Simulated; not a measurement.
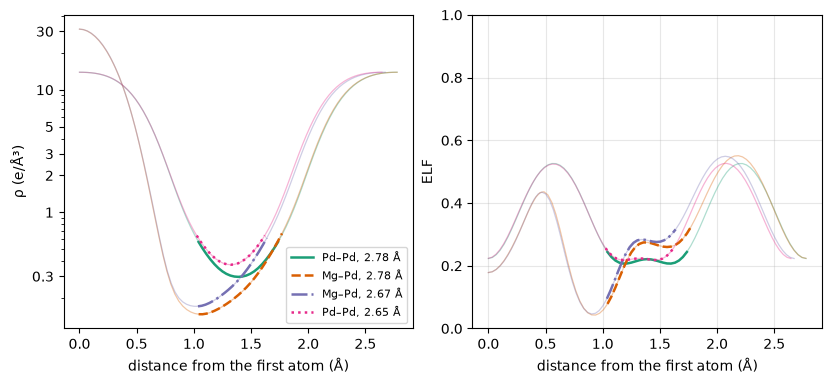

MgPd3. Valence charge density (pseudo) and ELF along straight lines between neighbouring atoms. Thin, pale parts lie inside the atomic spheres.

Space group P4mm; a structure from a database of computed crystals, not necessarily the ambient phase; changed on purpose from its base cell (strained and moved within a subgroup); not relaxed (largest force 1.9 eV/Å).

Level of theory: DFT PBEsol, scalar-relativistic, plane waves, PAW.

Core electrons are frozen (PAW), and the valence fields are smoothed inside the atomic spheres.

### What can be read from the curves?

Pd–Pd (2.78 Å): ρ at the midpoint is about 0.3 e/Å³; the ELF is about 0.20 at the midpoint: no shared electron pair shows on this line.
Mg–Pd (2.78 Å): ρ is about 0.21 e/Å³ halfway, with its minimum of 0.15 e/Å³ about 1.1 Å from Mg; the ELF is about 0.25 at the midpoint: no localised pair shows between them.
Mg–Pd (2.67 Å): the density is about 0.25 e/Å³ at the midpoint; the ELF is about 0.30 at the midpoint; no localised pair shows between them.
Pd–Pd (2.65 Å): ρ at the midpoint is about 0.37 e/Å³; the ELF is about 0.20 at the midpoint (no shared electron pair shows on this line).

Timing: the PBEsol single point behind this (4 atoms in its input) took 45 s on one thread (processor not recorded). Command: `dft run input.yaml --threads 1 --pin off --max-ram 1331MiB --backend cpu --events-out ev --progress --plain --runs-dir out`. The program was a development build.
